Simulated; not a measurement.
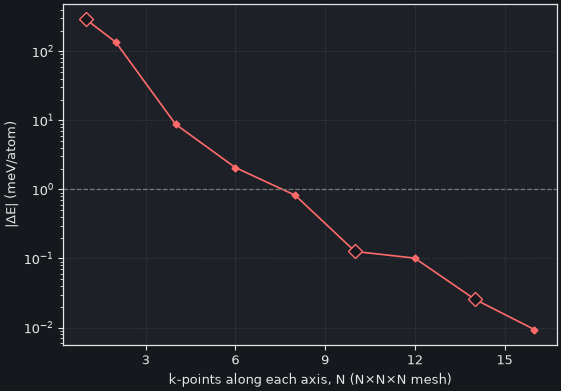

Scan of the k-point mesh.
The run: MgPd3 (I4/mmm, 4 atoms in the cell), by the program, DFT PBE, scalar-relativistic, plane waves, PAW; cutoff 420 eV, Gaussian smearing of 0.1 eV.
ΔE is the free energy less its value at the densest setting, 18×18×18.
Dashed lines or grey bands mark the tolerance: 1 meV/atom.
On logarithmic panels, open markers lie below the reference value and filled ones above.

### From which setting is the free energy converged to 1 meV/atom?

The free energy is within 1 meV/atom of the densest setting's value from 8×8×8 on. It is off by 290 meV/atom at 1×1×1, 8.8 meV/atom at 4×4×4 and 2.1 meV/atom at 6×6×6 (on both sides of it). The system is metallic at this level.

Time and hardware: 10 timed runs behind this (PBE single point; inputs of 4 atoms) took 0.44 to 27 s of wall time each (median 4.6 s), on 2 threads (processor not recorded). The program was a development build.
